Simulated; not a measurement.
# SrZrO3: gaps at several levels of theory, part 2 of 2

How do gap and band edges of SrZrO3 move from rung to rung, and at what price?

DFT PBEsol, scalar-relativistic, plane waves, PAW. Steps at another level of theory say so in their titles or inputs.

**4. The run at PBEsol, spin-orbit coupling**

Contents of input.yaml:

```yaml
crystal:
  lattice:
    - [4.1298398786, 0.0, 0.0]
    - [0.0, 4.1298398786, 0.0]
    - [0.0, 0.0, 4.1298398786]
  atoms:
    - { symbol: Sr, position: [0.0, 0.0, 0.0] }
    - { symbol: Zr, position: [0.5, 0.5, 0.5] }
    - { symbol: O, position: [0.5, 0.5, 0.0] }
    - { symbol: O, position: [0.0, 0.5, 0.5] }
    - { symbol: O, position: [0.5, 0.0, 0.5] }
basis:
  ecutwfc: 420
kpoints:
  mp_grid: { grid: [6, 6, 6] }
  band_path:
    path: [[0.0, 0.0, 0.0], [0.0, 0.5, 0.0], [0.5, 0.5, 0.0], [0.5, 0.5, 0.5]]
    npoints: 1
hamiltonian:
  xc: pbesol
scf:
  occupations: { method: gaussian, width: 0.02 }
  n_extra_bands: 10
output:
  eigenvalues: true
magnetization:
  noncollinear: true
  spin_orbit: true
```

Run with:

```
> dft run input.yaml --threads 2 --pin off --max-ram 5120MiB --backend cpu --events-out ev --progress --plain --runs-dir out
```

What it wrote:

```text
Warning: RAYON_NUM_THREADS=2 ignored (pool sized by the plan → 2); use --threads N
scf.n_extra_bands = 10 over 40 filled bands (N_el = 40.0): the run solves 50 bands
Engine: dft, x86_64-unknown-linux-gnu
Pseudopotentials: kind: paw_fr
Pseudopotential: Sr, paw_fr, valence charge 10, recommended cutoff 420 eV (normal), Sr.paw#standard-fr
Pseudopotential: Zr, paw_fr, valence charge 12, recommended cutoff 420 eV (normal), Zr.paw#standard-fr
Pseudopotential: O, paw_fr, valence charge 6, recommended cutoff 420 eV (normal), O.paw#standard-fr
Functional definition: PBEsol
  exchange = pbesol_x
  correlation = pbesol_c
non-collinear run that drives no moment, with spin-orbit: no starting moment large enough to seed its density (crystal.atoms[].spin), no starting occupations that ask for one, no magnetisation constraint and no magnetic field, so the semilocal B_xc is pinned to zero
Crystal: 5 atoms, lattice volume = 70.437 Å³
Basis set: ecut = 420 eV, 1357 PW (Γ)
Bands: 50, of which v1, the nominal top of the filled ones, is band 40 counted from 1 (39 counted from 0)
Symmetry: 48 space group operations + 48 with time reversal
Magnetic group: BNS 221.93 (UNI 1595), of the structure as read, at distance tolerance 4.1e-5 Å
k-points: 20 of 216
Projection manifold: j_resolved (fully-relativistic pseudo-atomic orbitals)
Non-local potential: Sr, projectors of the file, l = 0: 3, l = 1: 4, l = 2: 4
Non-local potential: Zr, projectors of the file, l = 0: 3, l = 1: 4, l = 2: 4, l = 3: 4
Non-local potential: O, projectors of the file, l = 0: 2, l = 1: 4, l = 2: 2
PAW form: soft (Blöchl's): semilocal exchange-correlation on the pseudo side does not see the compensation charge
PAW frozen core: Sr, regenerated for the run's functional, and the local potential with it (the file was generated under x = pbe(κ = 0.804, μ = 0.2195149727645171), c = pbe(β = 0.06672455060314922))
PAW frozen core: Zr, regenerated for the run's functional, and the local potential with it (the file was generated under x = pbe(κ = 0.804, μ = 0.2195149727645171), c = pbe(β = 0.06672455060314922))
PAW frozen core: O, regenerated for the run's functional, and the local potential with it (the file was generated under x = pbe(κ = 0.804, μ = 0.2195149727645171), c = pbe(β = 0.06672455060314922))
PAW one-centre angular grid: Sr, 110 points (default); XC on 64 Gauss nodes
PAW one-centre angular grid: Zr, 590 points (default); XC on 64 Gauss nodes
PAW one-centre angular grid: O, 110 points (default); XC on 64 Gauss nodes
Initial density: superposition of atomic densities (chi_scale 0.1, normalization cell, long waves kept (reshape's long-wave potential 0.00 eV rms))
Initial wavefunctions: pseudopotential atomic-orbital guess
Functional: x = pbesol(κ = 0.804, μ = 0.12345679012345678), c = pbesol(β = 0.046)
SCF iter   1: F=—  HF=-9314.000878 eV  |F-HF|=—  |Δ(HF+E_count)|=         —  Δρ=5.66e-2  dr2=1.49e0  dr2_m=0.00e0 (ungated)  ethr=3.10e-3  |M|=0.00e0 ∫|m|=0.00e0 μB  |m|>n=0.0e0 m-floor=0.0e0 τ_xc=0.0e0  β_m=0.30  ⟨swp⟩=11.2  Hψ=2845  notcnv=0
preconditioner: auto → Resta (q_TF=auto, 2.483 Å⁻¹)  ε∞=3.9  [insulator: Δε(μ)=2.660 eV  Ē_g=15.247 eV  σ=0.020 eV  W_gap=1.00  n_scr=18 (ndim 8)  ℏωp=25.8 eV  f_vac=0.000  D(μ)=0.00/eV (n_scr^D=0)  ε∞_Penn≈3.9]
spin=Noncollinear: Resta preconditioning applied to the charge; magnetization (m_x, m_y, m_z) channels mix plain (no charge-response kernel on spin).
SCF iter   2: F=—  HF=-9313.810381 eV  |F-HF|=—  |Δ(HF+E_count)|=   1.90e-1  Δρ=3.47e-2  dr2=6.15e-1  dr2_m=0.00e0 (ungated)  ethr=3.10e-3  |M|=0.00e0 ∫|m|=0.00e0 μB  |m|>n=0.0e0 m-floor=0.0e0 τ_xc=0.0e0  β_m=0.52  ⟨swp⟩=2.3  Hψ=688  notcnv=0  defer=72
SCF iter   3: F=—  HF=-9313.742510 eV  |F-HF|=—  |Δ(HF+E_count)|=   6.79e-2  Δρ=1.46e-2  dr2=9.68e-2  dr2_m=0.00e0 (ungated)  ethr=1.54e-3  |M|=0.00e0 ∫|m|=0.00e0 μB  |m|>n=0.0e0 m-floor=0.0e0 τ_xc=0.0e0  β_m=0.55  ⟨swp⟩=2.7  Hψ=929  notcnv=0  defer=74
SCF iter   4: F=—  HF=-9313.742555 eV  |F-HF|=—  |Δ(HF+E_count)|=   4.46e-5  Δρ=3.90e-3  dr2=6.06e-3  dr2_m=0.00e0 (ungated)  ethr=2.42e-4  |M|=0.00e0 ∫|m|=0.00e0 μB  |m|>n=0.0e0 m-floor=0.0e0 τ_xc=0.0e0  β_m=0.78  ⟨swp⟩=2.8  Hψ=937  notcnv=0  defer=74
SCF iter   5: F=—  HF=-9313.746048 eV  |F-HF|=—  |Δ(HF+E_count)|=   3.49e-3  Δρ=3.95e-4  dr2=7.79e-5  dr2_m=0.00e0 (ungated)  ethr=1.51e-5  |M|=0.00e0 ∫|m|=0.00e0 μB  |m|>n=0.0e0 m-floor=0.0e0 τ_xc=0.0e0  β_m=0.81  ⟨swp⟩=2.4  Hψ=921  notcnv=0  defer=74
SCF iter   6: F=—  HF=-9313.746145 eV  |F-HF|=—  |Δ(HF+E_count)|=   9.70e-5  Δρ=1.36e-4  dr2=1.28e-5  dr2_m=0.00e0 (ungated)  ethr=1.95e-7  |M|=0.00e0 ∫|m|=0.00e0 μB  |m|>n=0.0e0 m-floor=0.0e0 τ_xc=0.0e0  β_m=0.91  ⟨swp⟩=2.1  Hψ=854  notcnv=0  defer=74
SCF iter   7: F=—  HF=-9313.746163 eV  |F-HF|=—  |Δ(HF+E_count)|=   1.85e-5  Δρ=2.75e-5  dr2=8.63e-7  dr2_m=0.00e0 (ungated)  ethr=3.20e-8  |M|=0.00e0 ∫|m|=0.00e0 μB  |m|>n=0.0e0 m-floor=0.0e0 τ_xc=0.0e0  β_m=0.95  ⟨swp⟩=2.0  Hψ=745  notcnv=0  defer=74
SCF iter   8: F=-9313.746164 eV  HF=-9313.746164 eV  |F-HF|=4.90e-9  |Δ(HF+E_count)|=   3.21e-7  Δρ=4.29e-6  dr2=1.12e-8  dr2_m=0.00e0 (ungated)  ethr=2.50e-10  |M|=0.00e0 ∫|m|=0.00e0 μB  |m|>n=0.0e0 m-floor=0.0e0 τ_xc=0.0e0  ⟨swp⟩=12.3  Hψ=2055  notcnv=0
SCF 1 converged in 8 iterations: F = -9313.746164 eV  dr2 = 1.12e-8
NSCF: frozen V_eff on 4 k-points
SCF converged after 8 iterations
Magnetization: |M| = 0.0000 μB,  M = (+0.0000, +0.0000, +0.0000) μB
Absolute magnetization: 0.0000 μB (∫|m|)
  site 0: m = (+0.0000, +0.0000, +0.0000) μB, |m| = 0.0000 μB  (R = 1.20 Å)
  site 1: m = (+0.0000, +0.0000, +0.0000) μB, |m| = 0.0000 μB  (R = 0.85 Å)
  site 2: m = (+0.0000, +0.0000, +0.0000) μB, |m| = 0.0000 μB  (R = 0.85 Å)
  site 3: m = (+0.0000, +0.0000, +0.0000) μB, |m| = 0.0000 μB  (R = 0.85 Å)
  site 4: m = (+0.0000, +0.0000, +0.0000) μB, |m| = 0.0000 μB  (R = 0.85 Å)
Free energy (F): -9313.746164 eV
Harris-Foulkes:  -9313.746164 eV  (|F-HF|=4.90e-9)
Internal energy: -9313.746164 eV  (E = F + TS)
E sigma→0 (E₀):  -9313.746164 eV
Fermi energy:    10.693785 eV
--- Per-component energies (eV) ---
  E_band       = -169.624578
  E_kinetic    = 1107.479610
  E_local      = -2276.978043  (includes V_loc(G=0)·N_el)
  E_nonlocal   = 424.624571
  E_hartree    = 720.329060
  E_xc         = -554.250839
  E_vxc        = -637.021153  (∫ρ·V_xc dr)
  E_paw        = -6001.473449  (= ΣΔE_a)
  E_vpaw       = -228.395183  (= ΣTr[D̂ρ^β])
  E_aug_tail   = 0.007463  (compensation charges beyond the density's cutoff)
  E_ewald      = -2733.891769
  E_core_change = 0.407231  (= ΣΔE_core)
  E_smearing   = -0.000000  (= −TS)
  E_closure    = 0.000000  (closes the sum)
  Σ components = -9313.746164   (vs F -9313.746164, Δ=0.00e0)
--- Band table (eV; the first three rows and the last of 20) ---
  k-point 0: bands = ["-37.5785", "-37.5785", "-24.1747", "-24.1747", "-17.0288", "-17.0288", "-15.3193", "-15.3193", "-15.3193", "-15.3193", "-7.4886", "-7.4886", "-7.0842", "-7.0842", "-7.0842", "-7.0842", "-6.9426", "-6.9426", "-5.7873", "-5.7873", "-5.7873", "-5.7873", "7.1143", "7.1143", "7.3032", "7.3032", "7.3032", "7.3032", "8.0116", "8.0116", "8.0116", "8.0116", "8.0270", "8.0270", "8.6961", "8.6961", "8.8260", "8.8260", "8.8260", "8.8260", "12.3323", "12.3323", "12.3323", "12.3323", "12.4032", "12.4032", "13.5642", "13.5642", "13.9723", "13.9723"]
  k-point 1: bands = ["-37.5775", "-37.5775", "-24.1726", "-24.1726", "-17.0483", "-17.0483", "-15.3789", "-15.3789", "-15.3168", "-15.3168", "-7.5774", "-7.5774", "-7.0780", "-7.0780", "-6.9220", "-6.9220", "-6.8031", "-6.8031", "-5.7832", "-5.7832", "-5.6992", "-5.6992", "6.8720", "6.8720", "7.1442", "7.1442", "7.2290", "7.2290", "7.7522", "7.7522", "7.7632", "7.7632", "7.8321", "7.8321", "7.9644", "7.9644", "8.6763", "8.6763", "8.7696", "8.7696", "12.4509", "12.4509", "12.9583", "12.9583", "13.0090", "13.0090", "14.1213", "14.1213", "14.3618", "14.3618"]
  k-point 2: bands = ["-37.5754", "-37.5754", "-24.1684", "-24.1684", "-17.0899", "-17.0899", "-15.4864", "-15.4864", "-15.3117", "-15.3117", "-7.7898", "-7.7898", "-7.0655", "-7.0655", "-6.7455", "-6.7455", "-6.2926", "-6.2926", "-5.7749", "-5.7749", "-5.5339", "-5.5339", "5.8499", "5.8499", "6.9893", "6.9893", "7.0668", "7.0668", "7.0750", "7.0750", "7.3182", "7.3182", "7.3505", "7.3505", "7.5052", "7.5052", "8.6073", "8.6073", "8.7131", "8.7131", "12.6736", "12.6736", "14.2185", "14.2185", "14.2752", "14.2752", "14.9827", "14.9827", "15.1768", "15.1768"]
  k-point 19: bands = ["-37.5663", "-37.5663", "-24.1479", "-24.1479", "-17.2487", "-17.2487", "-15.6477", "-15.6477", "-15.6477", "-15.6477", "-7.0770", "-7.0770", "-6.0992", "-6.0992", "-5.9559", "-5.9559", "-5.9559", "-5.9559", "-5.8648", "-5.8648", "-5.8648", "-5.8648", "5.1270", "5.1270", "5.1270", "5.1270", "5.4960", "5.4960", "5.5150", "5.5150", "5.5609", "5.5609", "5.5609", "5.5609", "9.0373", "9.0373", "9.0552", "9.0552", "9.0552", "9.0552", "15.1633", "15.1633", "15.1633", "15.1633", "15.1697", "15.1697", "16.3815", "16.3815", "16.3815", "16.3815"]
```

Run time: 20 s. Hardware: 2 threads of Intel Xeon at 2.50GHz (Skylake/Cascade Lake), shared host; peak memory 0.56 GiB.

Levels at named points, in eV from the top of the last band filled by count:

```csv
point,band 38,band 39,band 40,band 41,band 42,band 43
Γ,-0.23,-0.23,-0.23,3.28,3.28,3.28
X,-0.47,-0.36,-0.36,3.75,3.75,5.90
M,-0.71,-0.08,-0.08,5.90,5.90,5.95
R,0.00,0.00,0.00,6.11,6.11,6.11
```

**5. All levels side by side**

```csv
level,k mesh,gap (eV),least direct gap (eV),top at,bottom at,CPU time (s)
PBEsol,6×6×6,3.31,3.57,R,Γ,7.3
"PBEsol, spin-orbit coupling",6×6×6,3.28,3.51,R,Γ,32
```

Gaps are by band count over the mesh and the named points; a gap of 0 means that the bands overlap or touch.

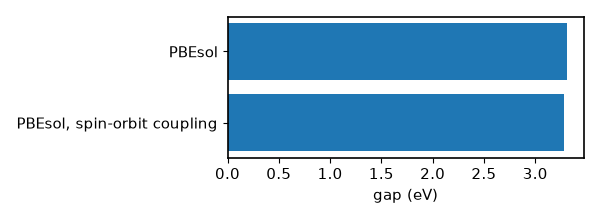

The gap at each level.

**6. Results**

What follows sums up all 2 parts.

| quantity | value |
| --- | --- |
| gap, PBEsol | 3.31 eV, indirect |
| gap, PBEsol, spin-orbit coupling | 3.28 eV, indirect |

**Reading.** The gap runs from 3.28 eV (PBEsol, spin-orbit coupling) to 3.31 eV (PBEsol). PBEsol, spin-orbit coupling took about 4.3 times the CPU time of PBEsol, on unlike meshes where the table says so.

These are semilocal Kohn-Sham gaps, which aren't the measured quantity. Such gaps usually fall short of the measured ones.
